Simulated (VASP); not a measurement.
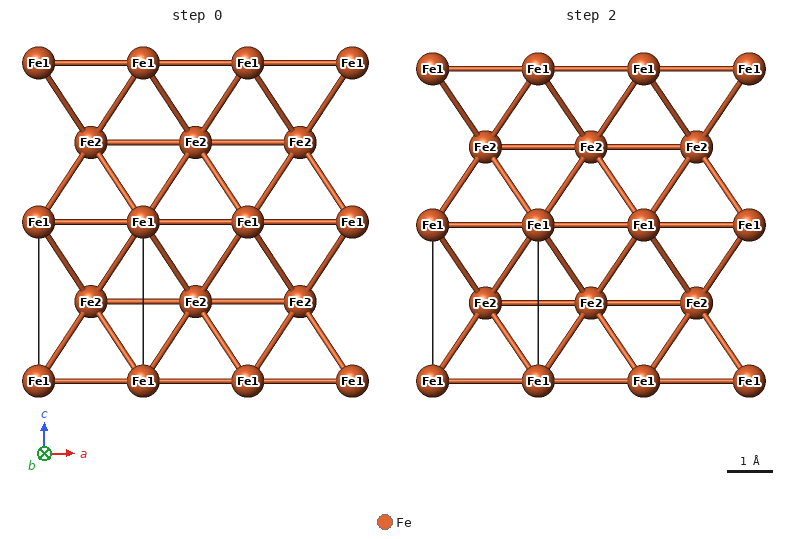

The structure of a crystal of Fe (set up in I4/mmm) before (left) and after (right) a relaxation, at one scale.

Style: ball-and-stick. Shown: the cell of the calculation, repeated 3 × 1 × 2 with one cell outlined, along the b axis.

The run lets cell and atoms move.

These are results of Kohn-Sham DFT of a periodic cell, PBE, VASP PAW PBE potentials, recommended in VASP 6.6.1, not measurements.

Input file:
```
SYSTEM = Fe
  PREC = Accurate
  ENCUT = 520
  EDIFF = 1E-7
  ISMEAR = 0
  SIGMA = 0.1
  LREAL = .False.
  LASPH = .True.
  NELM = 100
  ALGO = Normal
  ISIF = 4
  LWAVE = .False.
  LCHARG = .False.
  ISPIN = 2
  MAGMOM = 2.5 -2.5
  LORBIT = 11
  LMAXMIX = 4
  GGA = PE
  IBRION = 2
  NSW = 80
  EDIFFG = -0.002
```

Launched with:
```bash
cat potpaw_PBE.64/Fe/POTCAR > POTCAR
mpirun -np 1 vasp_std > vasp.out
```

**Describe what moved and what it gained.**

No atom moves by more than 0.005 Å relative to the cell. The drawn cell changes at constant volume: a = b 2.344 → 2.366 Å (+0.9 %), c 3.567 → 3.501 Å (−1.9 %). Near-neighbour distances that change, for instance: Fe1–Fe1 2.344 → 2.366 Å, Fe1–Fe2 2.435 → 2.421 Å. The space group stays I4/mmm (No. 139). The energy falls by 9.2 meV per cell of the calculation in 2 geometry steps. All forces vanish by symmetry, so only the cell relaxes. Pressure: 23.88 GPa at the start and 22.34 GPa at the end.

Run time: the PBE cell relaxation behind this (2 atoms in its input) took 3 min of wall time on one MPI rank of Intel Xeon 6975P-C (Granite Rapids). The host was shared, so the time is rough.
